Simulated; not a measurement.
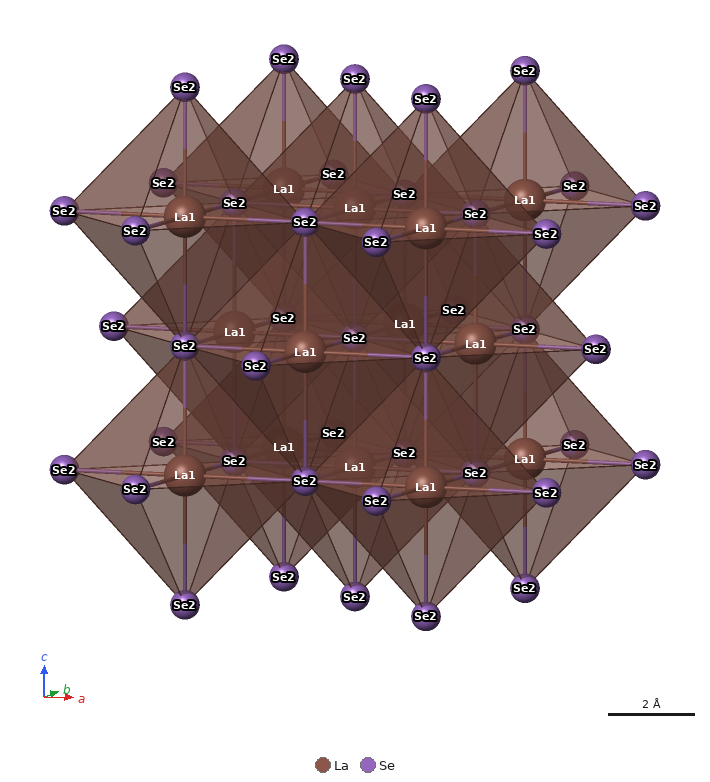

The input geometry of run 1 (polyhedral view of the cell 4 times as large as that of the calculation, set on its symmetry axes, seen slightly off an axis; polyhedra are completed across the faces of the cell; atoms are numbered from 1 in the order of the input). An atom can appear more than once, as a periodic image.

**What a change does: geometry relaxation on LaSe**

System: LaSe (Fm-3m, 2 atoms in the cell).
Method of run 1: Kohn-Sham DFT of a periodic cell, PBE with D3(BJ), built-in PAW, no spin polarisation.

The structure derives from an entry of the Crystallography Open Database. Text and figures count atoms from 1; the logs count them from 0 in places.

## Input file, run 1
```yaml
crystal:
  lattice:
    - [0.0, 3.03, 3.03]
    - [3.03, 0.0, 3.03]
    - [3.03, 3.03, 0.0]
  atoms:
    - { symbol: La, position: [0.0, 0.0, 0.0] }
    - { symbol: Se, position: [0.5, 0.5, 0.5] }
hamiltonian:
  xc: pbe
  pseudopotentials: { kind: paw }
  dispersion: d3bj
kpoints:
  mp_grid: { grid: [8, 8, 8] }
scf:
  occupations: { method: fermi_dirac, width: 0.05 }
output:
  forces: true
  stress: true
relax:
  f_tol: 0.01
  max_steps: 40
  cell: { stress_tol: 0.05 }
```

Command:
```bash
dft run input.yaml --threads 2 --pin off --max-ram 5632MiB --backend cpu --events-out ev --progress --plain --runs-dir out
```

Hardware: 2 threads of Intel Xeon (Sapphire Rapids), 16 GiB of memory available, shared host.

## Output, shortened to warnings, some set-up lines, iterations and results (run 1)
```
Basis set: ecut = 420 eV, 1067 PW (Γ), exchange–correlation on 60×60×60 points (8 copies of the dense FFT grid, shifted against one another)
Symmetry: 48 space group operations
k-points: 29 of 512
Initial density: superposition of atomic densities (neutral atoms: chi_scale 0, normalization atom), corrected by the library's trained network
[...]
SCF iter   1: F=—  HF=-11724.004057 eV  |F-HF|=—  |Δ(HF+E_count)|=         —  Δρ=1.19e-3  dr2=7.86e-4  ethr=1.77e-3  ⟨swp⟩=4.0  Hψ=2094  notcnv=0
SCF iter   2: F=—  HF=-11724.003387 eV  |F-HF|=—  |Δ(HF+E_count)|=   6.71e-4  Δρ=5.62e-4  dr2=1.49e-4  ethr=2.91e-6  ⟨swp⟩=2.1  Hψ=1167  notcnv=0
SCF iter   3: F=—  HF=-11724.003410 eV  |F-HF|=—  |Δ(HF+E_count)|=   2.30e-5  Δρ=1.67e-4  dr2=1.59e-5  ethr=5.50e-7  ⟨swp⟩=2.3  Hψ=904  notcnv=0
SCF iter   4: F=—  HF=-11724.003411 eV  |F-HF|=—  |Δ(HF+E_count)|=   1.38e-6  Δρ=8.50e-5  dr2=5.12e-6  ethr=5.89e-8  ⟨swp⟩=2.0  Hψ=919  notcnv=0
SCF iter   5: F=—  HF=-11724.003413 eV  |F-HF|=—  |Δ(HF+E_count)|=   2.03e-6  Δρ=2.98e-5  dr2=5.91e-7  ethr=1.90e-8  ⟨swp⟩=2.1  Hψ=641  notcnv=0
[... 22 lines ...]
SCF iter   2: F=—  HF=-11724.005253 eV  |F-HF|=—  |Δ(HF+E_count)|=   4.60e-6  Δρ=2.41e-6  dr2=9.34e-10  ethr=5.00e-12  ⟨swp⟩=3.0  Hψ=1137  notcnv=0
SCF iter   3: F=—  HF=-11724.005253 eV  |F-HF|=—  |Δ(HF+E_count)|=   1.37e-9  Δρ=8.25e-7  dr2=1.13e-10  ethr=3.46e-12  ⟨swp⟩=2.1  Hψ=692  notcnv=0
SCF iter   4: F=-11724.005253 eV  HF=-11724.005253 eV  |F-HF|=5.46e-12  |Δ(HF+E_count)|=  9.64e-11  Δρ=1.40e-7  dr2=4.46e-12  ethr=1.00e-12  ⟨swp⟩=5.0  Hψ=2507  notcnv=0
SCF 4 converged in 4 iterations: F = -11724.005253 eV  dr2 = 4.46e-12
relax step   4: F+E_penalty+E_count = -11724.00525283 eV  Δ(F+E_penalty+E_count) = +2.528e-5 eV  max|allowed force component| = 5.259e-30 eV/Å  Δτ_max = 0.0000 Å  P = -0.020 …
basis re-selected at this cell: Δ(F+E_penalty+E_count) = +2.528e-5 eV, ΔP = +0.000 GPa vs the last step (what re-selecting the basis moved, of the pressure what is left beyond the Pulay correction that the steps carried, after the strain that the cell walked since its last selection, with what the …
SCF converged after 4 iterations
Free energy (F): -11724.005253 eV
Harris-Foulkes:  -11724.005253 eV  (|F-HF|=5.46e-12)
Internal energy: -11723.993366 eV  (E = F + TS)
E sigma→0 (E₀):  -11723.999309 eV
Entropy (-TS):   -0.011887 eV (-5.944 meV/atom)
Fermi energy:    12.342496 eV
--- Per-component energies (eV) ---
  E_band       = -372.269553
  E_kinetic    = 313.249912
  E_local      = -2795.301543  (includes V_loc(G=0)·N_el)
  E_nonlocal   = -499.481425
  E_hartree    = 1351.113494
  E_xc         = -245.092928
  E_vxc        = -247.910867  (∫ρ·V_xc dr)
  E_paw        = -7328.417769  (= ΣΔE_a)
  E_vpaw       = 154.947878  (= ΣTr[D̂ρ^β])
  E_aug_tail   = -0.000602  (compensation charges beyond the density's cutoff)
  E_ewald      = -2519.203174
  E_disp       = -0.859330  (pairwise vdW)
  E_smearing   = -0.011887  (= −TS)
  E_closure    = 0.000000  (closes the sum)
  Σ components = -11724.005253   (vs F -11724.005253, Δ=0.00e0)
--- Forces (eV/Å), atoms counted from 1 ---
  atom   1  La     0.00000000     0.00000000     0.00000000
  atom   2  Se     0.00000000    -0.00000000     0.00000000
  max |Σ_I F_I| component: 1.05e-29 eV/Å
--- Stress (GPa, compression-positive) ---
       -0.019717      -0.000000      -0.000000
       -0.000000      -0.019717      -0.000000
       -0.000000      -0.000000      -0.019717
  P = ⅓ Tr σ = -0.0197 GPa (-0.197 kbar)
--- Relaxed structure (3 steps of the walk, 2 accepted, 1 SCFs on fresh bases) ---
  F+E_penalty+E_count = -11724.00525283 eV   max|allowed force component| = 5.259e-30 eV/Å   (the final SCF, on the basis selected at the relaxed cell)
  cell:  # Å, volume = 54.9853 Å³
    - [-1.0190744065791179e-34, 3.018135735071346, 3.018135735071346]
    - [3.018135735071346, -1.0190744065791179e-34, 3.018135735071346]
    - [3.018135735071346, 3.018135735071346, 3.057223219737354e-34]
  atoms:
    - { symbol: La, position: [3.311993585751209e-47, -2.9506851945783497e-47, -5.238971672006458e-47] }
    - { symbol: Se, position: [0.5, 0.5, 0.5] }
```

Run 2 used a changed input.

## The two runs side by side

| quantity | run 1 | run 2 |
| --- | --- | --- |
| outcome | converged | converged |
| free energy per atom (eV) | −5862.0026 | −5861.9498 |
| energy per atom, smearing taken to zero (eV) | −5861.9997 | −5861.9468 |
| pressure (GPa) | −0.02 | −0.01 |
| volume per atom (Å³) | 27.49 | 27.62 |
| largest force (eV/Å) | 0.000 | 0.000 |
| SCF iterations | 24 | 23 |
| irreducible k-points | 29 | 29 |
| wall time (shared host) | 3.3 s | 3.2 s |

What was changed in the input?

The change (lines with − go, lines with + come):
```diff
-  dispersion: d3bj
+  dispersion: d4
```

The total energies belong to different models, so their difference says nothing on which is more stable or more accurate. The volume per atom goes from 27.49 to 27.62 Å³. The SCF takes 23 iterations over all geometry steps against 24.

## Output, shortened to warnings, some set-up lines, iterations and results (run 2)
```
Basis set: ecut = 420 eV, 1067 PW (Γ), exchange–correlation on 60×60×60 points (8 copies of the dense FFT grid, shifted against one another)
Symmetry: 48 space group operations
k-points: 29 of 512
Initial density: superposition of atomic densities (neutral atoms: chi_scale 0, normalization atom), corrected by the library's trained network
[...]
SCF iter   1: F=—  HF=-11723.899575 eV  |F-HF|=—  |Δ(HF+E_count)|=         —  Δρ=1.19e-3  dr2=7.86e-4  ethr=1.77e-3  ⟨swp⟩=4.0  Hψ=2094  notcnv=0
SCF iter   2: F=—  HF=-11723.898904 eV  |F-HF|=—  |Δ(HF+E_count)|=   6.71e-4  Δρ=5.62e-4  dr2=1.49e-4  ethr=2.91e-6  ⟨swp⟩=2.1  Hψ=1167  notcnv=0
SCF iter   3: F=—  HF=-11723.898927 eV  |F-HF|=—  |Δ(HF+E_count)|=   2.30e-5  Δρ=1.67e-4  dr2=1.59e-5  ethr=5.50e-7  ⟨swp⟩=2.3  Hψ=904  notcnv=0
SCF iter   4: F=—  HF=-11723.898929 eV  |F-HF|=—  |Δ(HF+E_count)|=   1.38e-6  Δρ=8.50e-5  dr2=5.12e-6  ethr=5.89e-8  ⟨swp⟩=2.0  Hψ=919  notcnv=0
SCF iter   5: F=—  HF=-11723.898931 eV  |F-HF|=—  |Δ(HF+E_count)|=   2.03e-6  Δρ=2.98e-5  dr2=5.91e-7  ethr=1.90e-8  ⟨swp⟩=2.1  Hψ=641  notcnv=0
[... 21 lines ...]
SCF iter   2: F=—  HF=-11723.899616 eV  |F-HF|=—  |Δ(HF+E_count)|=   5.47e-6  Δρ=1.48e-6  dr2=3.48e-10  ethr=1.89e-12  ⟨swp⟩=3.3  Hψ=1290  notcnv=0
SCF iter   3: F=—  HF=-11723.899616 eV  |F-HF|=—  |Δ(HF+E_count)|=  5.57e-10  Δρ=4.72e-7  dr2=3.80e-11  ethr=1.29e-12  ⟨swp⟩=2.7  Hψ=902  notcnv=0
SCF iter   4: F=-11723.899616 eV  HF=-11723.899616 eV  |F-HF|=0.00e0  |Δ(HF+E_count)|=  2.55e-11  Δρ=8.80e-8  dr2=1.70e-12  ethr=1.00e-12  ⟨swp⟩=5.2  Hψ=2218  notcnv=0
SCF 4 converged in 4 iterations: F = -11723.899616 eV  dr2 = 1.70e-12
relax step   4: F+E_penalty+E_count = -11723.89961554 eV  Δ(F+E_penalty+E_count) = +1.564e-5 eV  max|allowed force component| = 7.231e-30 eV/Å  Δτ_max = 0.0000 Å  P = -0.007 …
basis re-selected at this cell: Δ(F+E_penalty+E_count) = +1.564e-5 eV, ΔP = +0.000 GPa vs the last step (what re-selecting the basis moved, of the pressure what is left beyond the Pulay correction that the steps carried, after the strain that the cell walked since its last selection, with what the …
SCF converged after 4 iterations
Free energy (F): -11723.899616 eV
Harris-Foulkes:  -11723.899616 eV  (|F-HF|=0.00e0)
Internal energy: -11723.887683 eV  (E = F + TS)
E sigma→0 (E₀):  -11723.893649 eV
Entropy (-TS):   -0.011932 eV (-5.966 meV/atom)
Fermi energy:    12.282383 eV
--- Per-component energies (eV) ---
  E_band       = -373.971814
  E_kinetic    = 313.049272
  E_local      = -2801.073819  (includes V_loc(G=0)·N_el)
  E_nonlocal   = -499.462378
  E_hartree    = 1353.199313
  E_xc         = -245.005385
  E_vxc        = -247.793998  (∫ρ·V_xc dr)
  E_paw        = -7328.436753  (= ΣΔE_a)
  E_vpaw       = 154.911041  (= ΣTr[D̂ρ^β])
  E_aug_tail   = -0.000620  (compensation charges beyond the density's cutoff)
  E_ewald      = -2515.407410
  E_disp       = -0.749902  (pairwise vdW)
  E_smearing   = -0.011932  (= −TS)
  E_closure    = 0.000000  (closes the sum)
  Σ components = -11723.899616   (vs F -11723.899616, Δ=0.00e0)
--- Forces (eV/Å), atoms counted from 1 ---
  atom   1  La     0.00000000    -0.00000000    -0.00000000
  atom   2  Se     0.00000000    -0.00000000    -0.00000000
  max |Σ_I F_I| component: 1.71e-29 eV/Å
--- Stress (GPa, compression-positive) ---
       -0.007326      -0.000000      -0.000000
       -0.000000      -0.007326      -0.000000
       -0.000000       0.000000      -0.007326
  P = ⅓ Tr σ = -0.0073 GPa (-0.073 kbar)
--- Relaxed structure (3 steps of the walk, 2 accepted, 1 SCFs on fresh bases) ---
  F+E_penalty+E_count = -11723.89961554 eV   max|allowed force component| = 7.231e-30 eV/Å   (the final SCF, on the basis selected at the relaxed cell)
  cell:  # Å, volume = 55.2346 Å³
    - [-4.0762976263164716e-34, 3.022690119386788, 3.022690119386788]
    - [3.022690119386788, 2.0381488131582358e-34, 3.022690119386788]
    - [3.022690119386788, 3.022690119386788, -2.0381488131582358e-34]
  atoms:
    - { symbol: La, position: [6.262678780329559e-47, -6.262678780329559e-47, -7.226167823457184e-47] }
    - { symbol: Se, position: [0.5, 0.5, 0.5] }
```
